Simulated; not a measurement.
Nudged elastic band, with input and output: Zr8O15 (charge +2) (part 2 of 3)

Zr8O15 (defect cell, 23 atoms in the cell, total charge +2); DFT PBE, scalar-relativistic, plane waves, PAW, no spin polarisation; cutoff 420 eV, 2×2×2 k-mesh, Gaussian smearing of 0.02 eV. The structure derives from an entry of the Crystallography Open Database.

Geometry of the input (Å; fractional positions):
```
5.1158  -5.1158  0.0000
5.1158  0.0000  5.1158
0.0000  -5.1158  5.1158
Zr 0.4967  0.0100  0.4967
Zr 0.5156  -0.0052  -0.0052
Zr 0.4967  0.4967  0.4967
Zr 0.4967  0.4967  0.0100
Zr 0.9948  -0.0052  0.5156
Zr 0.9948  -0.0052  -0.0052
Zr 1.0100  0.4967  0.4967
Zr 0.9948  0.5156  -0.0052
O  0.3510  0.3510  0.8990
O  0.3750  0.3750  0.3750
O  0.3510  0.8990  0.8990
O  0.3510  0.8990  0.3510
O  0.8990  0.3510  0.8990
O  0.8990  0.3510  0.3510
O  0.8750  0.8750  0.8750
O  0.8990  0.8990  0.3510
O  0.1272  0.1272  0.6228
O  0.1272  0.6228  0.6228
O  0.1272  0.6228  0.1272
O  0.6228  0.1272  0.6228
O  0.6228  0.1272  0.1272
O  0.6250  0.6250  0.6250
O  0.6228  0.6228  0.1272
```

**What the program printed, continued**
```
NEB image 1
preconditioner: auto → Resta (q_TF=auto, 2.563 Å⁻¹)  ε∞=4.1  [insulator: Δε(μ)=3.552 eV  Ē_g=16.632 eV  σ=0.020 eV  W_gap=1.00  n_scr=64 (ndim 8)  ℏωp=29.4 eV  f_vac=0.029  D(μ)=0.00/eV (n_scr^D=0)  ε∞_Penn≈4.1]
SCF 73 converged in 6 iterations: F = -42048.953517 eV  dr2 = 3.62e-8
NEB image 2
preconditioner: auto → Resta (q_TF=auto, 2.563 Å⁻¹)  ε∞=4.1  [insulator: Δε(μ)=3.314 eV  Ē_g=16.637 eV  σ=0.020 eV  W_gap=1.00  n_scr=64 (ndim 8)  ℏωp=29.4 eV  f_vac=0.028  D(μ)=0.00/eV (n_scr^D=0)  ε∞_Penn≈4.1]
SCF 74 converged in 6 iterations: F = -42048.733149 eV  dr2 = 2.18e-8
NEB image 3
SCF 75 converged in 2 iterations: F = -42048.620342 eV  dr2 = 1.86e-8
NEB image 4
SCF 76 converged in 6 iterations: F = -42048.733159 eV  dr2 = 1.89e-8
NEB image 5
iter 1 solved again at ethr=3.76e-7 eV; its pass at ethr=3.10e-3 eV (dr2=6.93e-4 eV) is discarded
SCF iter   1: F=—  HF=-42048.954132 eV  |F-HF|=—  |Δ(HF+E_count)|=         —  Δρ=5.28e-4  dr2=7.02e-4  ethr=3.76e-7  ⟨swp⟩=3.1  Hψ=3037  notcnv=0
SCF iter   2: F=—  HF=-42048.953995 eV  |F-HF|=—  |Δ(HF+E_count)|=   1.37e-4  Δρ=2.80e-4  dr2=1.75e-4  ethr=3.76e-7  ⟨swp⟩=2.2  Hψ=1256  notcnv=0
SCF iter   3: F=—  HF=-42048.953972 eV  |F-HF|=—  |Δ(HF+E_count)|=   2.29e-5  Δρ=1.62e-4  dr2=6.01e-5  ethr=9.52e-8  ⟨swp⟩=2.5  Hψ=1492  notcnv=0
SCF iter   4: F=—  HF=-42048.953526 eV  |F-HF|=—  |Δ(HF+E_count)|=   4.46e-4  Δρ=2.97e-5  dr2=1.55e-6  ethr=3.27e-8  ⟨swp⟩=2.0  Hψ=1380  notcnv=0
SCF iter   5: F=—  HF=-42048.953526 eV  |F-HF|=—  |Δ(HF+E_count)|=   4.24e-7  Δρ=1.22e-5  dr2=3.24e-7  ethr=8.41e-10  ⟨swp⟩=2.0  Hψ=1538  notcnv=0
SCF iter   6: F=-42048.953526 eV  HF=-42048.953526 eV  |F-HF|=8.61e-9  |Δ(HF+E_count)|=   2.12e-8  Δρ=4.21e-6  dr2=3.60e-8  ethr=5.43e-11  ⟨swp⟩=4.9  Hψ=2809  notcnv=0
SCF 77 converged in 6 iterations: F = -42048.953526 eV  dr2 = 3.60e-8
NEB image 1
NSCF: frozen V_eff on 8 k-points
NEB image 2
NSCF: frozen V_eff on 8 k-points
NEB image 4
NSCF: frozen V_eff on 8 k-points
NEB image 5
NSCF: frozen V_eff on 8 k-points
NEB image 3
NSCF: frozen V_eff on 8 k-points
the search or the solves at the SCF's close seem to have found levels that the self-consistency loop had missed (the run counts 3). By its estimate they hold under 1e-12 electrons; where the run keeps them, the occupations were computed again with them
NEB iter  15: max|band force component| = 2.511e-2 eV/Å  barrier→ = 0.3871 eV  barrier← = 0.3871 eV  CI = image 3  Δτ_max = 0.0000 Å  (26 SCF iters)
```

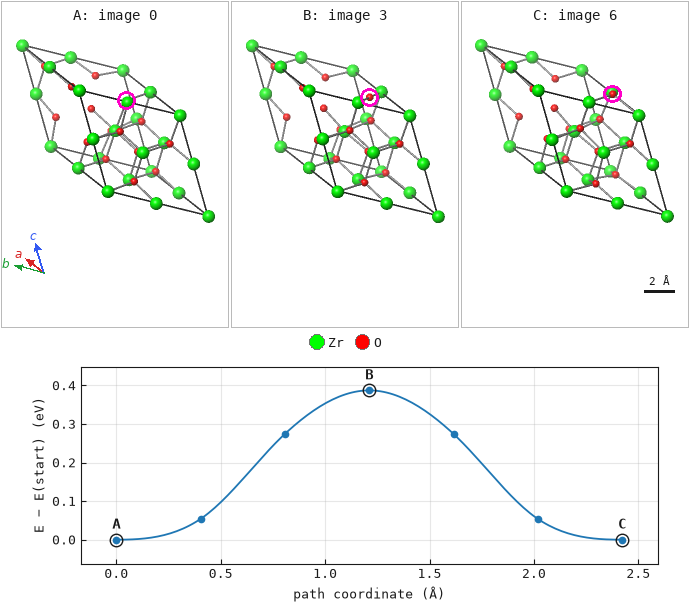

**Figure 1.** Images of the last band (counted from 0; ball-and-stick, reduced simulation cell, seen at an oblique angle), with the moving atom and its periodic copies ringed, above the energy along the path; the line is a cubic interpolation that uses the forces. The highest image is number 3, 0.387 eV above the start and 0.387 eV above the end (the climbing image); start and end have the same energy. The path is 2.42 Å long, and O9 moves most (2.07 Å). The band converged in 15 iterations.

```
SCF converged after 2 iterations
Free energy (F): -42048.620342 eV
Harris-Foulkes:  -42048.620342 eV  (|F-HF|=1.06e-8)
Internal energy: -42048.620342 eV  (E = F + TS)
E sigma→0 (E₀):  -42048.620342 eV
Fermi energy:    13.122042 eV
--- Per-component energies (eV) ---
  E_band       = -643.124368
  E_kinetic    = 5279.344784
  E_local      = -9435.453677  (includes V_loc(G=0)·N_el)
  E_nonlocal   = 1316.112285
  E_hartree    = 3146.858294
  E_xc         = -2399.080981
  E_vxc        = -2938.334979  (∫ρ·V_xc dr)
  E_paw        = -25988.029317  (= ΣΔE_a)
  E_vpaw       = -1158.546376  (= ΣTr[D̂ρ^β])
  E_aug_tail   = 0.037302  (compensation charges beyond the density's cutoff)
  E_ewald      = -13968.409031
  E_smearing   = -0.000000  (= −TS)
  E_closure    = -0.000000  (closes the sum)
  E_deformation_potential = 41.915561  (in the stress; not in F)
  Σ components = -42048.620342   (vs F -42048.620342, Δ=0.00e0)
--- Forces (eV/Å), atoms counted from 1 ---
  atom   1  Zr    -0.00000008    -0.00003952    -0.00003950
  atom   2  Zr    -0.00000012    -0.00000988    -0.00000985
  atom   3  Zr     0.00001980     0.00000949    -0.00000950
  atom   4  Zr     0.00001985    -0.00000950     0.00000950
  atom   5  Zr    -0.00001986    -0.00000951     0.00000954
  atom   6  Zr    -0.00001993     0.00000955    -0.00000955
  atom   7  Zr    -0.00000003     0.00003951     0.00003949
  atom   8  Zr    -0.00000005     0.00000986     0.00000984
  atom   9  O      0.00000004    -0.00000001     0.00000001
  atom  10  O      0.00001409     0.00000002     0.00000004
  atom  11  O      0.00001006    -0.00000656    -0.00001288
  atom  12  O      0.00001007    -0.00001290    -0.00000654
  atom  13  O      0.00001003     0.00001290     0.00000650
  atom  14  O      0.00001005     0.00000647     0.00001293
  atom  15  O     -0.00000233     0.00000000     0.00000005
  atom  16  O     -0.00001783    -0.00000003    -0.00000003
  atom  17  O     -0.00001410    -0.00000001    -0.00000002
  atom  18  O     -0.00001003     0.00001291     0.00000650
  atom  19  O     -0.00001003     0.00000653     0.00001290
  atom  20  O     -0.00001001    -0.00000644    -0.00001295
  atom  21  O     -0.00001001    -0.00001292    -0.00000647
  atom  22  O      0.00001790     0.00000001     0.00000005
  atom  23  O      0.00000237    -0.00000001    -0.00000004
  max |Σ_I F_I| component: 1.49e-7 eV/Å
--- Band table (eV; the first three rows and the last of 8) ---
  k-point 0: bands = ["-36.8568", "-36.8409", "-36.5394", "-36.5258", "-36.5219", "-36.5080", "-35.8407", "-35.8191", "-15.2647", "-15.1739", "-15.0546", "-15.0516", "-15.0204", "-15.0112", "-15.0069", "-14.7796", "-14.6525", "-14.6418", "-14.6208", "-14.6207", "-14.6066", "-14.5480", "-14.4831", "-14.4677", "-14.4166", "-14.4067", "-14.3873", "-14.0030", "-13.9987", "-13.9612", "-13.9359", "-13.9196", "-6.4798", "-5.8357", "-5.8326", "-5.5025", "-5.4459", "-5.3909", "-5.2861", "-5.0541", "-4.5580", "-4.5332", "-4.3550", "-4.2782", "-4.2501", "-4.0920", "-3.9591", "5.9169", "5.9403", "6.0160", "6.5412", "6.5550", "6.6177", "7.1233", "7.2662", "7.4279", "7.4591", "7.5407", "7.5773", "7.6040", "7.6595", "8.2909", "8.4792", "8.5299", "8.6179", "8.6597", "8.6680", "8.6684", "8.7118", "8.8375", "8.9865", "9.0312", "9.1870", "9.3217", "9.4940", "9.5146", "9.7206", "9.7426", "9.8165", "9.9358", "10.0720", "10.1434", "10.1458", "10.2609", "10.2933", "10.4019", "10.5348", "10.7765", "10.8146", "10.8710", "10.9439", "11.5121", "14.9159", "14.9539", "15.1663", "15.3763", "15.4466", "15.5118", "15.5791", "15.6087", "15.6207", "15.6707", "15.7449", "15.9048", "15.9635", "16.0799", "16.4141", "16.4538", "16.5785", "16.7245", "17.2000", "17.2525", "17.2980", "17.3155", "17.5382"]
  k-point 1: bands = ["-36.8562", "-36.8408", "-36.5331", "-36.5320", "-36.5152", "-36.5152", "-35.8410", "-35.8191", "-15.1925", "-15.0740", "-15.0085", "-14.9727", "-14.9725", "-14.8817", "-14.8374", "-14.8176", "-14.7748", "-14.7140", "-14.6749", "-14.6570", "-14.6252", "-14.6238", "-14.5458", "-14.5179", "-14.4595", "-14.4006", "-14.3952", "-14.0723", "-14.0128", "-14.0072", "-13.9703", "-13.9490", "-6.1460", "-5.8418", "-5.6349", "-5.3433", "-5.2540", "-5.0766", "-5.0358", "-4.8939", "-4.8470", "-4.7917", "-4.6241", "-4.5051", "-4.4934", "-4.3852", "-3.9873", "6.5127", "6.6813", "6.7373", "6.7630", "6.7904", "6.8766", "7.0264", "7.0987", "7.1055", "7.2068", "7.3993", "7.5162", "7.8448", "7.8530", "7.8623", "7.9907", "8.0382", "8.0683", "8.2135", "8.3577", "8.4908", "8.6109", "8.6211", "8.8420", "8.9074", "9.1698", "9.3952", "9.7435", "9.7773", "9.8366", "9.8521", "10.0054", "10.0953", "10.0973", "10.2001", "10.2202", "10.2370", "10.2843", "10.3738", "10.4772", "10.5164", "10.5798", "10.5938", "10.8243", "10.9516", "15.0732", "15.2227", "15.2851", "15.3038", "15.3703", "15.6188", "15.7234", "15.7611", "15.7618", "15.8095", "15.9244", "15.9912", "16.0743", "16.4345", "16.8488", "16.8604", "16.8636", "17.0018", "17.3415", "17.3642", "17.5150", "17.6231", "17.6801"]
  k-point 2: bands = ["-36.8522", "-36.8449", "-36.5331", "-36.5325", "-36.5150", "-36.5150", "-35.8362", "-35.8240", "-15.1457", "-15.0923", "-14.9977", "-14.9950", "-14.9436", "-14.9331", "-14.9287", "-14.8743", "-14.6482", "-14.6451", "-14.6450", "-14.6263", "-14.5677", "-14.5640", "-14.5608", "-14.5481", "-14.4882", "-14.4798", "-14.3070", "-14.2731", "-14.0287", "-13.9907", "-13.9487", "-13.9450", "-6.0160", "-5.9022", "-5.5648", "-5.4387", "-5.1390", "-5.1290", "-4.9922", "-4.9851", "-4.7582", "-4.7173", "-4.5585", "-4.5564", "-4.4656", "-4.4497", "-4.1721", "6.2425", "6.6139", "6.7768", "6.7822", "6.8077", "6.8330", "6.9833", "7.0085", "7.0685", "7.0916", "7.3506", "7.6230", "7.8434", "7.8711", "7.8813", "7.9897", "8.0336", "8.1391", "8.1757", "8.3213", "8.3478", "8.6296", "8.6405", "9.1412", "9.4104", "9.5138", "9.5276", "9.5804", "9.7491", "9.7983", "9.9201", "9.9908", "10.0030", "10.1055", "10.1813", "10.1910", "10.2040", "10.2632", "10.3418", "10.4790", "10.5463", "10.5731", "10.6080", "10.7378", "10.9921", "15.0403", "15.2234", "15.4326", "15.5553", "15.6051", "15.6240", "15.6374", "15.7306", "15.7452", "15.7980", "15.9344", "15.9374", "16.0160", "16.0724", "16.2168", "16.5524", "16.9104", "17.2750", "17.3896", "17.5787", "17.6454", "17.7158", "17.7840"]
  k-point 7: bands = ["-36.8562", "-36.8408", "-36.5331", "-36.5320", "-36.5152", "-36.5152", "-35.8410", "-35.8191", "-15.1925", "-15.0740", "-15.0085", "-14.9727", "-14.9725", "-14.8817", "-14.8374", "-14.8176", "-14.7748", "-14.7140", "-14.6749", "-14.6570", "-14.6252", "-14.6238", "-14.5458", "-14.5179", "-14.4595", "-14.4006", "-14.3952", "-14.0723", "-14.0128", "-14.0072", "-13.9703", "-13.9490", "-6.1460", "-5.8418", "-5.6349", "-5.3433", "-5.2540", "-5.0766", "-5.0358", "-4.8939", "-4.8470", "-4.7917", "-4.6241", "-4.5051", "-4.4934", "-4.3852", "-3.9873", "6.5127", "6.6813", "6.7373", "6.7630", "6.7904", "6.8766", "7.0264", "7.0987", "7.1055", "7.2068", "7.3993", "7.5162", "7.8448", "7.8530", "7.8623", "7.9907", "8.0382", "8.0683", "8.2135", "8.3577", "8.4908", "8.6109", "8.6211", "8.8420", "8.9074", "9.1698", "9.3952", "9.7435", "9.7773", "9.8366", "9.8521", "10.0054", "10.0953", "10.0973", "10.2001", "10.2202", "10.2370", "10.2843", "10.3738", "10.4772", "10.5164", "10.5798", "10.5938", "10.8243", "10.9516", "15.0732", "15.2227", "15.2851", "15.3038", "15.3703", "15.6188", "15.7234", "15.7611", "15.7618", "15.8095", "15.9244", "15.9912", "16.0743", "16.4345", "16.8488", "16.8604", "16.8636", "17.0018", "17.3415", "17.3642", "17.5150", "17.6231", "17.6801"]
this run last wrote the band of iteration 15 to [file]
--- NEB band (7 images, 15 band iterations, 559 SCF iterations) ---
  forward barrier  = 0.387107 eV
  backward barrier = 0.387107 eV
  lagrangian_above_aufbau_ev (what the smearing adds, to first order; not taken off the barriers): saddle image +0.000000 eV, end points +0.000000 and +0.000000 eV
  climbing image's point = of an order that was not read
  energies are F+E_penalty+E_count in eV, relative to image 0
  image     s (Å)  Δ vs image 0  max|band force component| (eV/Å)
      0    0.0000      0.000000                                 —
      1    0.4037      0.053931                          2.493e-2
      2    0.8073      0.274299                          2.267e-2
  *   3    1.2110      0.387107                          3.952e-5
      4    1.6147      0.274289                          2.245e-2
      5    2.0184      0.053922                          2.511e-2
      6    2.4220     -0.000000                                 —
  climbing-image geometry (image 3):
  cell:  # Å, volume = 267.7748 Å³
    - [5.1157963599, -5.1157963599, 0.0]
    - [5.1157963599, 0.0, 5.1157963599]
    - [0.0, -5.1157963599, 5.1157963599]
  atoms:
    - { symbol: Zr, position: [0.49229257048411545, 0.007707444293449273, 0.4999999909991315] }
    - { symbol: Zr, position: [0.5162259237049367, -0.01622591983708402, -2.4362810917971656e-9] }
    - { symbol: Zr, position: [0.5027266532752999, 0.5027266540269745, 0.4853987545093281] }
    - { symbol: Zr, position: [0.5027266510928358, 0.5027266532784757, 0.009147938460679517] }
    - { symbol: Zr, position: [0.9972733510274737, -0.002726650253260854, 0.5146012365486863] }
    - { symbol: Zr, position: [0.99727335356206, -0.002726648656087744, -0.00914793748207677] }
    - { symbol: Zr, position: [1.0077074414383187, 0.4922925685660806, 0.4999999962264017] }
    - { symbol: Zr, position: [0.983774079874737, 0.5162259236713145, -1.0380313830715693e-9] }
    - { symbol: O, position: [0.25000001691417617, 0.25000001697110225, 0.9999999821590742] }
    - { symbol: O, position: [0.371989552284018, 0.37198955469373673, 0.3780104496707072] }
    - { symbol: O, position: [0.3655277504309613, 0.881512271454062, 0.8849684342153219] }
    - { symbol: O, position: [0.36552775629178047, 0.8815122659395314, 0.3679915439029213] }
    - { symbol: O, position: [0.8815122719639724, 0.3655277510425876, 0.8849684303198426] }
    - { symbol: O, position: [0.8815122658827863, 0.3655277566466177, 0.3679915465054144] }
    - { symbol: O, position: [0.8804637849940533, 0.8804637865474393, 0.8695362170813189] }
    - { symbol: O, position: [0.8933902646987197, 0.8933902613032133, 0.3566097351834251] }
    - { symbol: O, position: [0.12801047025475154, 0.12801046758239673, 0.6219895280208514] }
    - { symbol: O, position: [0.13447221511846952, 0.6184877127807173, 0.6320084658343019] }
    - { symbol: O, position: [0.13447222159316502, 0.6184877067013956, 0.11503160611165691] }
    - { symbol: O, position: [0.6184877128434213, 0.1344722147467502, 0.6320084632085753] }
    - { symbol: O, position: [0.6184877063743033, 0.13447222105674667, 0.11503160978356602] }
    - { symbol: O, position: [0.6066097588826737, 0.6066097619118458, 0.6433902409902028] }
    - { symbol: O, position: [0.6195362270129723, 0.619536225531996, 0.13046377122498298] }
```

**The last band as extended XYZ (Å, eV, eV/Å)**
```
23
Lattice="5.1158 -5.1158 0.0000 5.1158 0.0000 5.1158 0.0000 -5.1158 5.1158" Properties=species:S:1:pos:R:3:forces:R:3 image=0 energy=-42049.00745
Zr    2.5921   -5.0816    2.5921   -0.0013  -0.0013  -0.0013
Zr    2.6111   -2.6111   -0.0532    0.0003  -0.0003  -0.0003
Zr    5.0816   -5.0816    5.0816    0.0013  -0.0013   0.0013
Zr    5.0816   -2.5921    2.5921    0.0013   0.0013  -0.0013
Zr    5.0626   -7.7269    2.6111   -0.0003  -0.0003   0.0003
Zr    5.0626   -5.0626   -0.0532   -0.0003   0.0003  -0.0003
Zr    7.7079   -7.7079    5.0816   -0.0013   0.0013   0.0013
Zr    7.7269   -5.0626    2.6111    0.0003   0.0003   0.0003
O     3.5913   -6.3947    6.3947    0.0007   0.0000   0.0000
O     3.8368   -3.8368    3.8368    0.0000   0.0000   0.0000
O     6.3947   -6.3947    9.1982    0.0000   0.0000  -0.0007
O     6.3947   -3.5913    6.3947    0.0000  -0.0007   0.0000
O     6.3947   -9.1982    6.3947    0.0000   0.0007   0.0000
O     6.3947   -6.3947    3.5913    0.0000   0.0000   0.0007
O     8.9526   -8.9526    8.9526    0.0000   0.0000   0.0000
O     9.1982   -6.3947    6.3947   -0.0007   0.0000   0.0000
O     1.3018   -3.8368    3.8368    0.0012   0.0000   0.0000
O     3.8368   -3.8368    6.3719    0.0000   0.0000  -0.0012
O     3.8368   -1.3018    3.8368    0.0000  -0.0012   0.0000
O     3.8368   -6.3719    3.8368    0.0000   0.0012   0.0000
O     3.8368   -3.8368    1.3018    0.0000   0.0000   0.0012
O     6.3947   -6.3947    6.3947    0.0000   0.0000   0.0000
O     6.3719   -3.8368    3.8368   -0.0012   0.0000   0.0000
```

Timing: the PBE path search behind this (23 atoms in its input) needed 14 min (wall time) on 4 threads of AMD EPYC (Zen 3), with a peak memory of 1.9 GiB. Launch command: `dft run input.yaml --threads 4 --pin off --max-ram 10240MiB --backend cpu --events-out ev --progress --plain --runs-dir out`. The host was shared, so the time is rough. The program was a development build.
